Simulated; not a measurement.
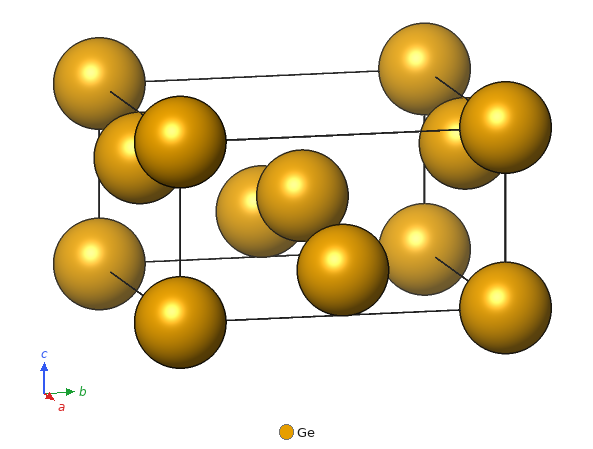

The figure gives a spheres-only picture of the atoms, viewed slightly off an axis. The edges of the conventional unit cell are marked.

The box has a = 5.12 Å, b = 5.12 Å, c = 2.80 Å, α = 90.00°, β = 90.00°, γ = 90.00°.

**How many atoms count towards one cell?**

4 (germanium), counting shared atoms by their share.

**State the lattice type.**

Body-centred tetragonal.

**Name the space group.**

I4_1/amd (No. 141), with Ge on 4a.

**Which known structure type is this?**

Β-tin type.

The structure comes from a structure listed in the Materials Project. What is shown is the relaxed result from the program, DFT PBEsol, scalar-relativistic, plane waves, PAW.

Cost: the PBEsol cell relaxation behind this (2 atoms in its input) needed 6 min on one thread (processor not recorded). The program was a development build.
